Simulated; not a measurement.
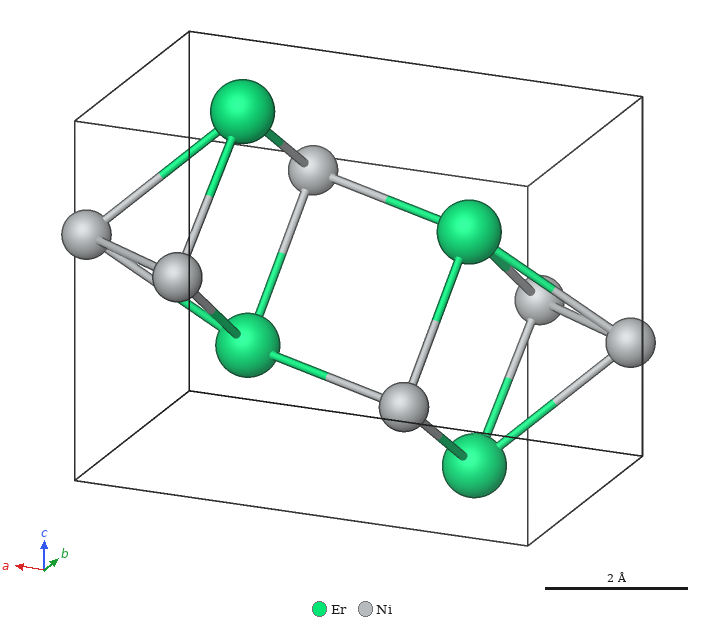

Shown here is a ball-and-stick view of the crystal, taken from a general direction. The edges of the conventional unit cell are marked.

Bonds shown: Er–Ni up to 3.15 Å, Ni–Ni up to 2.76 Å (cut-off distances).

Read off the composition.

ErNi. The cell holds 4 Er, 4 Ni, counting shared atoms by their share.

What are the crystal system and the lattice centring?

Primitive orthorhombic.

Determine the space group.

Pnma (No. 62), with Er on 4c and Ni on 4c.

Describe the bonded network.

The bonds build a three-dimensional framework.

Starting structure: a structure as deposited in the Crystallography Open Database. Earlier steps of the study may have refined or changed the cell and positions. An electronic-structure calculation with the program was run on it.

At this level of theory the cell isn't at rest (compressed, at 5 GPa), so its distances can differ from those at equilibrium, the more so the softer the solid.

The run behind this (8 atoms in its input) took 4.8 min of wall time on 2 threads (processor not recorded). The program was a development build.
